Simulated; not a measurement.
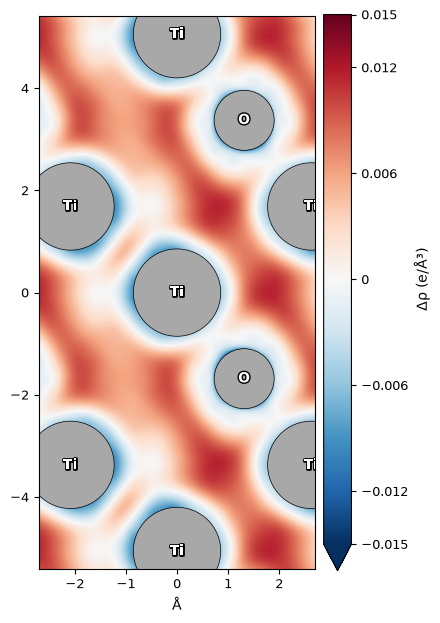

Ti₂O. Difference of the valence pseudo-densities of two functionals at the same geometry, on the (110) plane of the calculation cell: one of BLYP and PBE less the other.

Space group P-3m1.

Both computed with an electronic-structure code (plane waves, PAW), on the same k-point mesh. Grey discs cover the atomic cores.

### Which was subtracted from which, and what does the map show?

It is PBE less BLYP. Against BLYP, PBE gives more density in the space between the atoms (+0.006 e/Å³ on average) and a change of +0.005 e/Å³ at the midpoint of Ti–Ti.

Of two timed runs behind this (inputs of 3 atoms), the shorter took 0.95 s of wall time and the longer 1.7 s, on 2 threads of AMD EPYC 9R45 (Zen 5). The hosts were shared, so the times are rough. The program was a development build.
